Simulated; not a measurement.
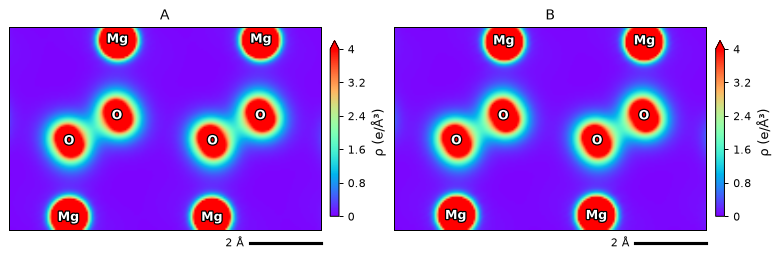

MgO₂. The valence charge density (pseudo) of two cells that differ in size, on the (11̄0) plane of each (indices in the axes of the calculation cell), at one length scale and on one colour scale; one has 10.4 and the other 11.0 Å³ an atom.

Computed with Kohn-Sham DFT of a periodic cell, PBEsol, built-in PAW.

The density is the valence pseudo-density of a PAW calculation; it isn't the true density close to the nuclei.

The larger cell:

```
CELL_PARAMETERS angstrom
1.63623 0.94468 3.56251
-1.63623 0.94468 3.56251
0.00000 -1.88936 3.56251
ATOMIC_POSITIONS crystal
Mg 0.00000 0.00000 0.00000
O 0.57121 0.57121 0.57121
O 0.42879 0.42879 0.42879
```

The smaller cell: a = 3.955 Å, b = 3.955 Å, c = 3.955 Å, α = 47.88°, β = 47.88°, γ = 47.88°.

Question: Which is the denser cell? Describe the effect of the change.

Answer: Panel B is the smaller cell, by 6 % in volume. From the larger cell to the smaller, Mg–O goes from 2.15 to 2.11 Å, and the density at its midpoint from 0.31 to 0.33 e/Å³; O–O goes from 1.52 to 1.49 Å; the pressure goes from −11 to −4.8 GPa; the Kohn–Sham gap goes from 1.9 eV to 2.2 eV.

Two timed runs behind this (PBEsol single point; inputs of 3 atoms) took 2.7 s of wall time each, on one thread of Intel Xeon at 2.3 GHz. Launch command: `dft run input.yaml --threads 1 --pin off --max-ram 3584MiB --backend cpu --events-out ev --progress --plain --runs-dir out`. The hosts were shared with other jobs. The program was a development build.
